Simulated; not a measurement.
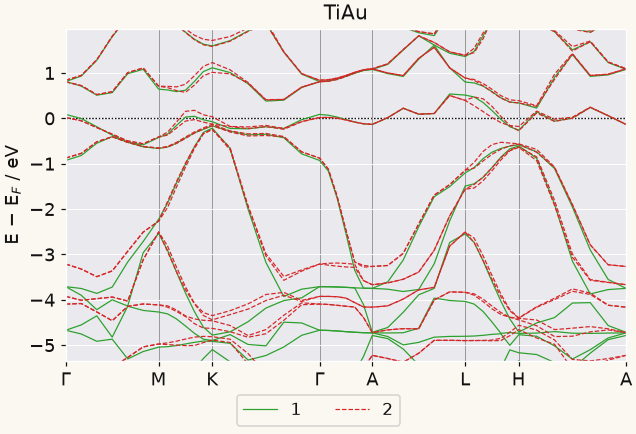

Band structures of TiAu, space group P-6m2 (No. 187), 2 atoms in the cell (a = 2.986 Å, c = 4.554 Å (hexagonal axes)), by two methods on the same cell. Each is counted from its own Fermi level.

**Which curve is which? The methods: PBEsol+SOC, PBEsol.**

1 is PBEsol; 2 is PBEsol+SOC. PBEsol gives a metal and PBEsol+SOC gives a metal. Spin-orbit coupling splits levels that are degenerate without it.

Settings. PBEsol: all-electron LAPW, no spin polarisation, no spin-orbit coupling, 8×8×4 k mesh, Fermi-Dirac smearing of 0.05 eV. PBEsol+SOC: all-electron LAPW, relativistic spinors, spin-orbit coupling, no magnetisation, 8×8×4 k mesh, Fermi-Dirac smearing of 0.05 eV.

The cell is at −8 GPa in PBEsol+SOC and −7 GPa in PBEsol. Most measured crystals of this composition in the Crystallography Open Database have another space group (No. 51).

Wall-clock times with 2 atoms in the input: PBEsol band structure, 24 s; PBEsol band structure with spin-orbit coupling, 2.7 min. They ran on one thread of Arm Neoverse V2. Each time covers all that its run computed. The hosts were shared with other jobs. The program was a development build.
